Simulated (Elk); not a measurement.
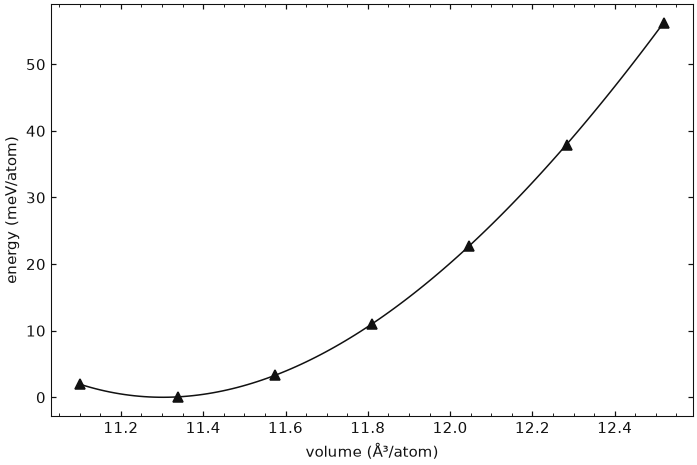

The figure shows the energy against volume.

Computed with Elk 11.2.3 (patched build): all-electron LAPW DFT, no spin polarisation; energies at scaled volumes of the given cell, shape and fractions fixed, counted from the fit's minimum, third-order Birch-Murnaghan fit. Level: PBEsol.

**For which of these solids was it computed?**
A. Cu, Fm-3m (No. 225)
B. HfN, Fm-3m (No. 225)
C. NbRh, P4/mmm (No. 123)

A, Cu: energy from 0.04 meV/atom to 56.26 meV/atom, V0 11.3 Å³/atom, B0 169 GPa. The others give: NbRh, energy from 0.19 meV/atom to 43.21 meV/atom, V0 15.32 Å³/atom, B0 243 GPa; HfN, energy from 0.47 meV/atom to 40.74 meV/atom, V0 11.4 Å³/atom, B0 283 GPa.

For NbRh, limits of the calculation: the atomic fractions, and in a volume scan the shape, are frozen while scaling, which makes layered, chain and framework solids too stiff.

Wall times: PBEsol single point (2 runs), 74 s to 1.9 min each on 4 threads; PBEsol equation of state (2 atoms), 8.6 min on 2 threads. They ran on various AMD EPYC and Arm Neoverse processors. Each time covers all that its run computed. The hosts were shared, so the times are rough.
